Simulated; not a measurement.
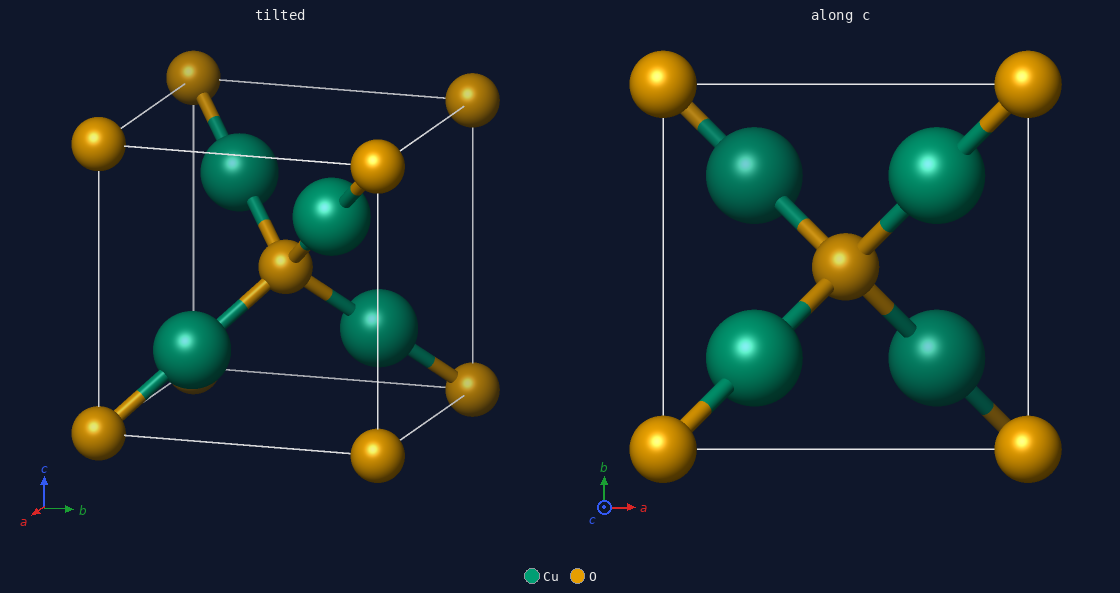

Crystal structure, ball-and-stick style, seen slightly off an axis and along the c axis. The simulation cell is outlined; an atom on or near a face, edge or corner is repeated at each equivalent position.

Full input:
```yaml
crystal:
  lattice:
    - [4.2460802982, 0.0, 0.0]
    - [0.0, 4.2460802982, 0.0]
    - [0.0, 0.0, 4.2885411012]
  atoms:
    - { symbol: Cu, position: [0.25, 0.25, 0.75] }
    - { symbol: Cu, position: [0.75, 0.25, 0.25] }
    - { symbol: Cu, position: [0.25, 0.75, 0.25] }
    - { symbol: Cu, position: [0.75, 0.75, 0.75] }
    - { symbol: O, position: [0.5, 0.5, 0.5] }
    - { symbol: O, position: [0.0, 0.0, 0.0] }
kpoints:
  mp_grid: { grid: [4, 4, 4] }
  band_path:
    path: [[0.0, 0.0, 0.0], [0.0, 0.5, 0.0], [0.5, 0.5, 0.0], [0.5, 0.5, 0.5]]
    npoints: 1
hamiltonian:
  xc: hse06
scf:
  occupations: { method: fixed }
  n_extra_bands: 5
output:
  forces: true
  stress: true
  eigenvalues: true
```

Method used: DFT, HSE06, plane waves, PAW. It ran with a cutoff energy of 420 eV, k-points on a 4×4×4 grid, no spin polarisation.

Question: Is it conducting or gapped at this level?

Answer: A semiconductor at this level, with a gap of 1.99 eV, direct.

Question: What is the pressure at this volume?

Answer: The computed pressure is 1.8 GPa (compressed: it would expand).

Starting structure: a structure listed in the Materials Project. The cell was then strained or its atoms displaced on purpose. It was run through an electronic-structure code as a DFT input.

Run time: the HSE06 single point behind this (6 atoms in its input) took 42 s of wall time on one NVIDIA H100 GPU, with 2 threads of AMD EPYC 7R13 (Zen 3). The host was shared, and the program was a development build.
